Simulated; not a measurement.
**Geometry relaxation of WN2 (part 1 of 2)**

System: WN2 (6 atoms in the cell).
Method: DFT LDA, scalar-relativistic, plane waves, PAW, PAW set soft_1, no spin polarisation.

The structure derives from a Materials Project entry.

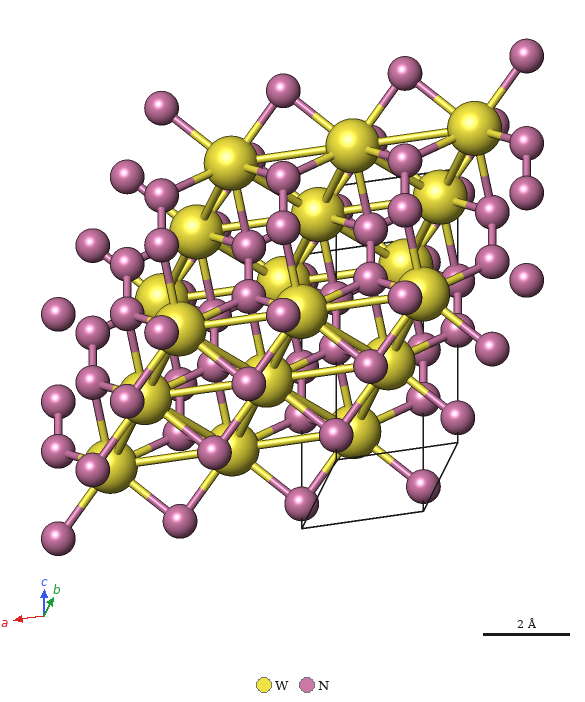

*The starting structure (ball-and-stick view of the cell of the calculation, repeated 3 × 3 × 1, seen at an oblique angle). An atom can appear more than once, as a periodic image.*

**Input**
```yaml
crystal:
  lattice:
    - [2.9225578915, 0.0, 0.0]
    - [-1.4612789458, 2.5310093781, 0.0]
    - [0.0, 0.0, 7.76139633]
  atoms:
    - { symbol: W, position: [0.33333333, 0.66666667, 0.75] }
    - { symbol: W, position: [0.66666667, 0.33333333, 0.25] }
    - { symbol: "N", position: [0.0, 0.0, 0.9095909] }
    - { symbol: "N", position: [0.0, 0.0, 0.0904091] }
    - { symbol: "N", position: [0.0, 0.0, 0.4095909] }
    - { symbol: "N", position: [0.0, 0.0, 0.5904091] }
basis:
  ecutwfc: 520.0
kpoints:
  mp_grid: { grid: [9, 9, 4] }
hamiltonian:
  xc: lda
  pseudopotentials: { kind: paw, paw: { folder: soft_1 } }
scf:
  occupations: { method: gaussian, width: 0.1 }
output:
  forces: true
  stress: true
  eigenvalues: true
relax:
  adjacent_minimum: "off"
  f_tol: 0.05
  max_steps: 80
  cell: { stress_tol: 0.5 }
```

Run on 2 threads of Arm Neoverse N1, 98 GiB of memory available, shared host.

Command:
```bash
dft run input.yaml --threads 2 --pin off --max-ram 4096MiB --backend cpu --events-out ev --progress --plain --runs-dir out
```

**Output**
```
Warning: [file] the record states the generating functional pbe (its physics header spells it `PBE`), which answers neither for hamiltonian.xc's functional nor for the lda family's — results may be inconsistent (PPs are generated against a specific XC)
Warning: [file] the record states the generating functional pbe (its physics header spells it `PBE`), which answers neither for hamiltonian.xc's functional nor for the lda family's — results may be inconsistent (PPs are generated against a specific XC)
Engine: dft, aarch64-unknown-linux-gnu
Pseudopotentials: kind: paw
Pseudopotential: W, paw, valence charge 14, recommended cutoff 420 eV (normal), [file]
Pseudopotential: N, paw, valence charge 5, recommended cutoff 420 eV (normal), [file]
Functional definition: SPW92
  exchange = slater_x
  correlation = pw_c
Crystal: 6 atoms, lattice volume = 57.411 Å³
Basis set: ecut = 520 eV, 1589 PW (Γ)
Bands: 30, of which v1, the nominal top of the filled ones, is band 24 counted from 1 (23 counted from 0)
Symmetry: 24 space group operations
Space group: P63/mmc (ITA 194), of the structure as read, at distance tolerance 3.9e-5 Å
k-points: 36 of 324
Non-local potential: W, projectors of the file, l = 0: 3, l = 1: 2, l = 2: 2, l = 3: 1
Non-local potential: N, projectors of the file, l = 0: 2, l = 1: 2, l = 2: 1
PAW form: soft (Blöchl's): semilocal exchange-correlation on the pseudo side does not see the compensation charge
PAW frozen core: W, regenerated for the run's functional, and the local potential with it (the file was generated under x = pbe(κ = 0.804, μ = 0.2195149727645171), c = pbe(β = 0.06672455060314922))
PAW frozen core: N, regenerated for the run's functional, and the local potential with it (the file was generated under x = pbe(κ = 0.804, μ = 0.2195149727645171), c = pbe(β = 0.06672455060314922))
PAW one-centre angular grid: W, 590 points (default); XC on 64 Gauss nodes
PAW one-centre angular grid: N, 110 points (default); XC on 64 Gauss nodes
Initial density: superposition of atomic densities (chi_scale 0.1, normalization cell, long waves kept (reshape's long-wave potential 0.00 eV rms))
Initial wavefunctions: pseudopotential atomic-orbital guess
Functional: x = slater, c = lda
SCF iter   1: F=—  HF=-21761.513157 eV  |F-HF|=—  |Δ(HF+E_count)|=         —  Δρ=9.91e-2  dr2=4.15e0  ethr=3.10e-3  ⟨swp⟩=5.8  Hψ=4649  notcnv=0
preconditioner: auto → Resta (q_TF=auto, 2.648 Å⁻¹)  ε∞=6.9  [insulator: Δε(μ)=1.630 eV  Ē_g=11.461 eV  σ=0.100 eV  W_gap=1.00  n_scr=24 (ndim 8)  ℏωp=27.7 eV  f_vac=0.000  D(μ)=0.00/eV (n_scr^D=0)  ε∞_Penn≈6.9]
SCF iter   2: F=—  HF=-21760.382710 eV  |F-HF|=—  |Δ(HF+E_count)|=    1.13e0  Δρ=4.34e-2  dr2=1.00e0  ethr=3.10e-3  ⟨swp⟩=2.0  Hψ=2004  notcnv=0  defer=59
SCF iter   3: F=—  HF=-21760.092770 eV  |F-HF|=—  |Δ(HF+E_count)|=   2.90e-1  Δρ=1.70e-2  dr2=2.07e-1  ethr=2.09e-3  ⟨swp⟩=2.0  Hψ=1634  notcnv=0  defer=59
SCF iter   4: F=—  HF=-21760.032489 eV  |F-HF|=—  |Δ(HF+E_count)|=   6.03e-2  Δρ=2.73e-3  dr2=5.02e-3  ethr=4.31e-4  ⟨swp⟩=2.0  Hψ=1643  notcnv=0  defer=59
SCF iter   5: F=—  HF=-21760.031636 eV  |F-HF|=—  |Δ(HF+E_count)|=   8.53e-4  Δρ=4.42e-4  dr2=7.50e-5  ethr=1.05e-5  ⟨swp⟩=2.4  Hψ=1722  notcnv=0  defer=59
SCF iter   6: F=—  HF=-21760.031651 eV  |F-HF|=—  |Δ(HF+E_count)|=   1.50e-5  Δρ=3.97e-5  dr2=5.59e-7  ethr=1.56e-7  ⟨swp⟩=2.1  Hψ=1547  notcnv=0  defer=59
SCF iter   7: F=-21760.031651 eV  HF=-21760.031651 eV  |F-HF|=1.10e-9  |Δ(HF+E_count)|=   2.39e-7  Δρ=6.58e-6  dr2=1.69e-8  ethr=2.08e-10  ⟨swp⟩=10.6  Hψ=4894  notcnv=0
SCF 1 converged in 7 iterations: F = -21760.031651 eV  dr2 = 1.69e-8
  greatest PAW one-centre occupation: 0.999 electrons in one spin orbital (limit 2), on the W atom at site 1 (counted from 0), in its partial waves of l = 0
relax step   1: F+E_penalty+E_count = -21760.03165115 eV  Δ(F+E_penalty+E_count) = +0.000e0 eV  max|allowed force component| = 1.349e-1 eV/Å  Δτ_max = 0.0000 Å  P = -12.812 GPa  Ω = 57.411 Å³  (7 SCF iters, dr2 threshold 1.00e-7 eV, accepted)
Crystal: 6 atoms, lattice volume = 54.814 Å³
Basis set: ecut = 520 eV, 1469 PW (Γ)
Initial density: handed on by an earlier stage of this run
Initial wavefunctions: those handed on with the density
iter 1 solved again at ethr=6.26e-5 eV; its pass at ethr=3.10e-3 eV (dr2=3.00e-2 eV) is discarded
SCF iter   1: F=—  HF=-21760.102704 eV  |F-HF|=—  |Δ(HF+E_count)|=         —  Δρ=7.25e-3  dr2=3.00e-2  ethr=6.26e-5  ⟨swp⟩=1.1  Hψ=6902  notcnv=0
preconditioner: auto → Resta (q_TF=auto, 2.669 Å⁻¹)  ε∞=6.9  [insulator: Δε(μ)=1.507 eV  Ē_g=11.657 eV  σ=0.100 eV  W_gap=1.00  n_scr=24 (ndim 8)  ℏωp=28.4 eV  f_vac=0.000  D(μ)=0.00/eV (n_scr^D=0)  ε∞_Penn≈6.9]
SCF iter   2: F=—  HF=-21760.094409 eV  |F-HF|=—  |Δ(HF+E_count)|=   8.29e-3  Δρ=3.41e-3  dr2=9.20e-3  ethr=6.26e-5  ⟨swp⟩=2.4  Hψ=1592  notcnv=0
SCF iter   3: F=—  HF=-21760.091080 eV  |F-HF|=—  |Δ(HF+E_count)|=   3.33e-3  Δρ=7.22e-4  dr2=4.39e-4  ethr=1.92e-5  ⟨swp⟩=2.0  Hψ=1584  notcnv=0
SCF iter   4: F=—  HF=-21760.090976 eV  |F-HF|=—  |Δ(HF+E_count)|=   1.03e-4  Δρ=1.57e-4  dr2=1.04e-5  ethr=9.14e-7  ⟨swp⟩=2.0  Hψ=1568  notcnv=0
iter 5 did not close the SCF: its close was put off for the readings that it lacked (scf_convergence_deferred on its scf_iter line)
SCF iter   5: F=-21760.090978 eV  HF=-21760.090978 eV  |F-HF|=3.94e-8  |Δ(HF+E_count)|=   1.27e-6  Δρ=2.08e-5  dr2=1.12e-7  ethr=2.17e-8  ⟨swp⟩=2.6  Hψ=1890  notcnv=0
SCF iter   6: F=-21760.090978 eV  HF=-21760.090978 eV  |F-HF|=2.36e-10  |Δ(HF+E_count)|=   5.28e-8  Δρ=1.88e-6  dr2=9.27e-10  ethr=2.34e-10  ⟨swp⟩=2.9  Hψ=3738  notcnv=0
the search or the solves at the SCF's close seem to have found levels that the self-consistency loop had missed (the run counts 1). By its estimate they hold under 1e-12 electrons; where the run keeps them, the occupations were computed again with them
SCF 2 converged in 6 iterations: F = -21760.090978 eV  dr2 = 9.27e-10
relax step   2: F+E_penalty+E_count = -21760.09097773 eV  Δ(F+E_penalty+E_count) = -5.933e-2 eV  max|allowed force component| = 3.446e-1 eV/Å  Δτ_max = 0.0041 Å  P = +3.512 GPa  Ω = 54.814 Å³  energy of the carried Pulay correction = +2.378e-4 eV  (6 SCF iters, dr2 threshold 6.00e-7 eV, accepted)
Crystal: 6 atoms, lattice volume = 55.475 Å³
Basis set: ecut = 520 eV, 1505 PW (Γ)
iter 1 solved again at ethr=4.82e-6 eV; its pass at ethr=3.10e-3 eV (dr2=2.31e-3 eV) is discarded
SCF iter   1: F=—  HF=-21760.112714 eV  |F-HF|=—  |Δ(HF+E_count)|=         —  Δρ=2.27e-3  dr2=2.49e-3  ethr=4.82e-6  ⟨swp⟩=2.1  Hψ=6801  notcnv=0
preconditioner: auto → Resta (q_TF=auto, 2.663 Å⁻¹)  ε∞=6.9  [insulator: Δε(μ)=1.527 eV  Ē_g=11.587 eV  σ=0.100 eV  W_gap=1.00  n_scr=24 (ndim 8)  ℏωp=28.2 eV  f_vac=0.000  D(μ)=0.00/eV (n_scr^D=0)  ε∞_Penn≈6.9]
SCF iter   2: F=—  HF=-21760.112220 eV  |F-HF|=—  |Δ(HF+E_count)|=   4.94e-4  Δρ=1.26e-3  dr2=8.69e-4  ethr=4.82e-6  ⟨swp⟩=1.0  Hψ=1081  notcnv=0
SCF iter   3: F=—  HF=-21760.111959 eV  |F-HF|=—  |Δ(HF+E_count)|=   2.61e-4  Δρ=1.54e-4  dr2=1.21e-5  ethr=1.81e-6  ⟨swp⟩=2.0  Hψ=1495  notcnv=0
SCF iter   4: F=—  HF=-21760.111960 eV  |F-HF|=—  |Δ(HF+E_count)|=   6.90e-7  Δρ=2.48e-5  dr2=3.29e-7  ethr=2.53e-8  ⟨swp⟩=2.2  Hψ=1674  notcnv=0
iter 5 did not close the SCF: its close was put off for the readings that it lacked (scf_convergence_deferred on its scf_iter line)
SCF iter   5: F=-21760.111960 eV  HF=-21760.111960 eV  |F-HF|=8.15e-10  |Δ(HF+E_count)|=   5.90e-9  Δρ=4.98e-6  dr2=8.04e-9  ethr=6.86e-10  ⟨swp⟩=2.0  Hψ=1695  notcnv=0
SCF iter   6: F=-21760.111960 eV  HF=-21760.111960 eV  |F-HF|=3.64e-12  |Δ(HF+E_count)|=   1.79e-9  Δρ=7.62e-7  dr2=1.94e-10  ethr=1.68e-11  ⟨swp⟩=1.7  Hψ=3108  notcnv=0
SCF 3 converged in 6 iterations: F = -21760.111960 eV  dr2 = 1.94e-10
relax step   3: F+E_penalty+E_count = -21760.11196000 eV  Δ(F+E_penalty+E_count) = -2.098e-2 eV  max|allowed force component| = 1.812e-1 eV/Å  Δτ_max = 0.0024 Å  P = +0.012 GPa  Ω = 55.475 Å³  energy of the carried Pulay correction = +1.762e-4 eV  (6 SCF iters, dr2 threshold 6.00e-7 eV, accepted)
Crystal: 6 atoms, lattice volume = 55.462 Å³
iter 1 solved again at ethr=7.16e-8 eV; its pass at ethr=3.10e-3 eV (dr2=3.44e-5 eV) is discarded
SCF iter   1: F=—  HF=-21760.112904 eV  |F-HF|=—  |Δ(HF+E_count)|=         —  Δρ=4.39e-4  dr2=4.74e-5  ethr=7.16e-8  ⟨swp⟩=3.1  Hψ=6134  notcnv=0
preconditioner: auto → Resta (q_TF=auto, 2.663 Å⁻¹)  ε∞=6.9  [insulator: Δε(μ)=1.497 eV  Ē_g=11.578 eV  σ=0.100 eV  W_gap=1.00  n_scr=24 (ndim 8)  ℏωp=28.2 eV  f_vac=0.000  D(μ)=0.00/eV (n_scr^D=0)  ε∞_Penn≈6.9]
SCF iter   2: F=—  HF=-21760.112893 eV  |F-HF|=—  |Δ(HF+E_count)|=   1.03e-5  Δρ=2.26e-4  dr2=1.40e-5  ethr=7.16e-8  ⟨swp⟩=2.1  Hψ=1571  notcnv=0
iter 3 did not close the SCF: its close was put off for the readings that it lacked (scf_convergence_deferred on its scf_iter line)
SCF iter   3: F=-21760.112889 eV  HF=-21760.112889 eV  |F-HF|=1.19e-7  |Δ(HF+E_count)|=   4.27e-6  Δρ=2.09e-5  dr2=2.35e-7  ethr=2.91e-8  ⟨swp⟩=2.0  Hψ=1580  notcnv=0
iter 4 did not close the SCF: its close was put off for the readings that it lacked (scf_convergence_deferred on its scf_iter line)
SCF iter   4: F=-21760.112889 eV  HF=-21760.112889 eV  |F-HF|=5.49e-9  |Δ(HF+E_count)|=   6.00e-8  Δρ=4.04e-6  dr2=1.10e-8  ethr=4.89e-10  ⟨swp⟩=2.4  Hψ=1638  notcnv=0
iter 5 did not close the SCF: its close was put off for the readings that it lacked (scf_convergence_deferred on its scf_iter line)
SCF iter   5: F=-21760.112889 eV  HF=-21760.112889 eV  |F-HF|=5.09e-11  |Δ(HF+E_count)|=   1.42e-9  Δρ=9.27e-7  dr2=3.71e-10  ethr=2.30e-11  ⟨swp⟩=2.3  Hψ=1604  notcnv=0
SCF iter   6: F=-21760.112889 eV  HF=-21760.112889 eV  |F-HF|=1.46e-11  |Δ(HF+E_count)|=  1.09e-11  Δρ=1.26e-7  dr2=8.54e-12  ethr=1.00e-12  ⟨swp⟩=1.0  Hψ=2857  notcnv=0
SCF 4 converged in 6 iterations: F = -21760.112889 eV  dr2 = 8.54e-12
relax step   4: F+E_penalty+E_count = -21760.11288899 eV  Δ(F+E_penalty+E_count) = -9.290e-4 eV  max|allowed force component| = 1.067e-1 eV/Å  Δτ_max = 0.0016 Å  P = -0.123 GPa  Ω = 55.462 Å³  energy of the carried Pulay correction = +1.774e-4 eV  (6 SCF iters, dr2 threshold 6.00e-7 eV, accepted)
Crystal: 6 atoms, lattice volume = 55.436 Å³
iter 1 solved again at ethr=1.63e-7 eV; its pass at ethr=3.10e-3 eV (dr2=7.80e-5 eV) is discarded
SCF iter   1: F=—  HF=-21760.113258 eV  |F-HF|=—  |Δ(HF+E_count)|=         —  Δρ=5.30e-4  dr2=9.16e-5  ethr=1.63e-7  ⟨swp⟩=2.1  Hψ=5357  notcnv=0
preconditioner: auto → Resta (q_TF=auto, 2.664 Å⁻¹)  ε∞=6.9  [insulator: Δε(μ)=1.468 eV  Ē_g=11.584 eV  σ=0.100 eV  W_gap=1.00  n_scr=24 (ndim 8)  ℏωp=28.2 eV  f_vac=0.000  D(μ)=0.00/eV (n_scr^D=0)  ε∞_Penn≈6.9]
SCF iter   2: F=—  HF=-21760.113237 eV  |F-HF|=—  |Δ(HF+E_count)|=   2.04e-5  Δρ=2.46e-4  dr2=1.75e-5  ethr=1.63e-7  ⟨swp⟩=2.4  Hψ=1559  notcnv=0
SCF iter   3: F=—  HF=-21760.113232 eV  |F-HF|=—  |Δ(HF+E_count)|=   5.06e-6  Δρ=3.54e-5  dr2=6.39e-7  ethr=3.65e-8  ⟨swp⟩=2.0  Hψ=1654  notcnv=0
iter 4 did not close the SCF: its close was put off for the readings that it lacked (scf_convergence_deferred on its scf_iter line)
SCF iter   4: F=-21760.113232 eV  HF=-21760.113232 eV  |F-HF|=1.27e-8  |Δ(HF+E_count)|=   1.56e-7  Δρ=6.43e-6  dr2=3.21e-8  ethr=1.33e-9  ⟨swp⟩=2.6  Hψ=1605  notcnv=0
iter 5 did not close the SCF: its close was put off for the readings that it lacked (scf_convergence_deferred on its scf_iter line)
SCF iter   5: F=-21760.113232 eV  HF=-21760.113232 eV  |F-HF|=1.53e-10  |Δ(HF+E_count)|=   5.28e-9  Δρ=1.20e-6  dr2=4.73e-10  ethr=6.69e-11  ⟨swp⟩=2.1  Hψ=1543  notcnv=0
SCF iter   6: F=-21760.113232 eV  HF=-21760.113232 eV  |F-HF|=2.18e-11  |Δ(HF+E_count)|=  4.37e-11  Δρ=2.40e-7  dr2=2.62e-11  ethr=1.00e-12  ⟨swp⟩=1.1  Hψ=2936  notcnv=0
the search or the solves at the SCF's close seem to have found levels that the self-consistency loop had missed (the run counts 1). By its estimate they hold under 1e-12 electrons; where the run keeps them, the occupations were computed again with them
SCF 5 converged in 6 iterations: F = -21760.113232 eV  dr2 = 2.62e-11
relax step   5: F+E_penalty+E_count = -21760.11323216 eV  Δ(F+E_penalty+E_count) = -3.432e-4 eV  max|allowed force component| = 5.341e-4 eV/Å  Δτ_max = 0.0016 Å  P = -0.003 GPa  Ω = 55.436 Å³  energy of the carried Pulay correction = +1.798e-4 eV  (6 SCF iters, dr2 threshold 6.00e-7 eV, accepted)
Initial wavefunctions: pseudopotential atomic-orbital guess (no wavefunctions were taken with the density)
iter 1 solved again at ethr=1.13e-8 eV; its pass at ethr=3.10e-3 eV (dr2=5.45e-6 eV) is discarded
```
